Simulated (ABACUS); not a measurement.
# ErP: 7 runs along one coordinate

System: ErP (Fm-3m, 2 atoms in the cell).
Method: Kohn-Sham DFT of a periodic cell, PBE, PseudoDojo NC SR 0.4.1 PBE standard, lanthanides 3+ (f in core), spin-polarised (ABACUS 3.10.1).

The 7 runs differ only in the geometry, by an even scaling of the cell at fixed fractional positions. The structure derives from a Materials Project entry.

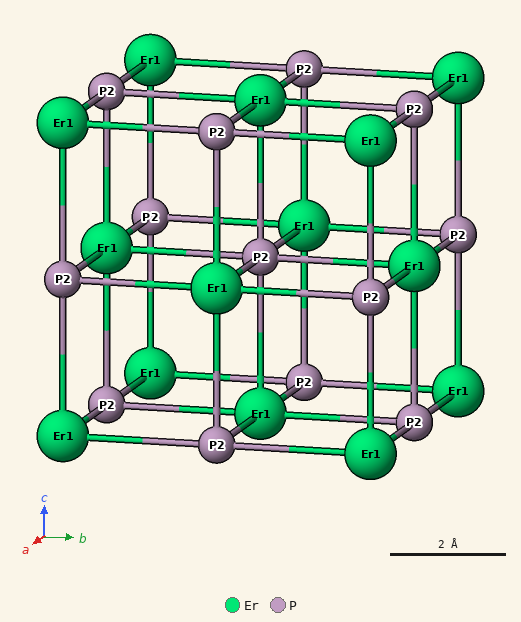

Figure 1. The structure of run 4 (ball-and-stick view of the cell 4 times as large as that of the calculation, set on its symmetry axes, seen slightly off an axis; atoms are numbered from 1 in the order of the input).

## The input of run 4
```
INPUT_PARAMETERS
suffix              ErP
calculation         scf
basis_type          pw
pseudo_dir          ./
symmetry            1
dft_functional      pbe
ecutwfc             57
pseudo_rcut         10
nspin               2
nbands              12
ks_solver           dav
smearing_method     fd
smearing_sigma      0.00367493
scf_thr             1e-08
scf_nmax            100
mixing_type         broyden
mixing_beta         0.4
cal_force           1
cal_stress          1
kpar                4
```

## File STRU of run 4
```
ATOMIC_SPECIES
Er 167.2590 Er.upf
P 30.9738 P.upf

LATTICE_CONSTANT
1.8897261246

LATTICE_VECTORS
0.0000000000 2.8010299179 2.8010299179
2.8010299179 0.0000000000 2.8010299179
2.8010299179 2.8010299179 0.0000000000

ATOMIC_POSITIONS
Direct

Er
0.0
1
0.0000000000 0.0000000000 0.0000000000 1 1 1 mag 0

P
0.0
1
0.5000000000 0.5000000000 0.5000000000 1 1 1 mag 0
```

## File KPT of run 4
```
K_POINTS
0
Gamma
8 8 8 0 0 0
```

Command:
```bash
OMP_NUM_THREADS=1 mpirun -np 4 abacus > log
```

Run 2 differs from it as follows:
```diff
-0.0000000000 2.8010299179 2.8010299179
-2.8010299179 0.0000000000 2.8010299179
-2.8010299179 2.8010299179 0.0000000000
+0.0000000000 2.7631735216 2.7631735216
+2.7631735216 0.0000000000 2.7631735216
+2.7631735216 2.7631735216 0.0000000000
```

## Results, with one run withheld

```csv
run,volume per atom (Å³),"free energy per atom, from the lowest run given (meV)",pressure (GPa)
1,20.658,21.34,5.81
2,21.097,?,?
3,21.537,1.60,1.51
4,21.976,0.00,−0.33
5,22.416,3.23,−2.00
6,22.855,10.80,−3.51
7,23.295,22.29,−4.87
```

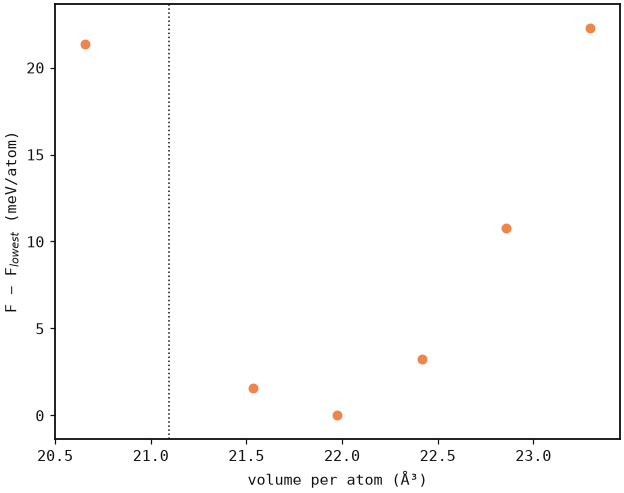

Figure 2. Free energy per atom of the runs given; the dotted line marks run 2.

What should run 2 give?

A cubic polynomial in V^(−2/3) (the Birch–Murnaghan form), fitted to the 6 runs given, misses them by at most 0.01 meV per atom. With x = V^(−2/3) − 0.12700 Å⁻², it reads F = 0.42451 − 1294.7 x + 8.3704e+05 x² + 3.5768e+05 x³ (meV per atom). At run 2 it gives 8.52 meV per atom, and the run itself gives 8.52. The slope of the fit gives a pressure −dF/dV of 3.56 GPa there, and the run prints 3.56 GPa. The fit has its minimum at 21.895 Å³ per atom, where V d²F/dV² gives 89 GPa: the bulk modulus at this level, since symmetry fixes the shape and the positions.

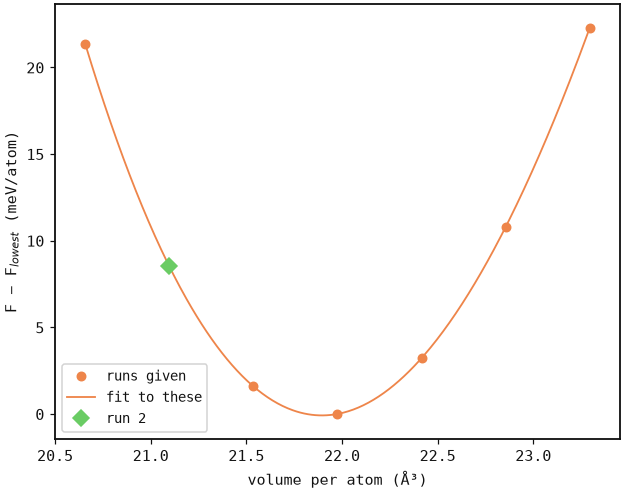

Figure 3. The fit and the withheld run.

## Some lines of the output (run 2)
```
[...]
 E_Fermi        0.7471032035         10.1648605614
 E_Fermi        0.7538018101         10.2559997804
 E_Fermi        0.7554876597         10.2789369399
 E_Fermi        0.7550103833         10.2724432621
 E_Fermi        0.7552961343         10.2763311044
 E_Fermi        0.7554340175         10.2782071010
 E_Fermi        0.7555225258         10.2794113184
 E_Fermi        0.7555621759         10.2799507856
 E_KS(sigma->0) -104.3766260935      -1420.1168528875
 E_Fermi        0.7555548937         10.2798517061
 final etot is -1420.1177975 eV
 EFERMI = 10.279851706 eV
 TOTAL-PRESSURE: 35.569244 KBAR
 !FINAL_ETOT_IS -1420.1177974735253429 eV
```

Notes: Points of doubt noted for this run: f electrons in core.

Run times: 7 timed runs behind this (PBE equation of state; inputs of 2 atoms) took 3.9 to 4.6 s of wall time each (median 4 s), on 4 MPI ranks of AMD EPYC 9R45 (Zen 5). The hosts were shared with other jobs.
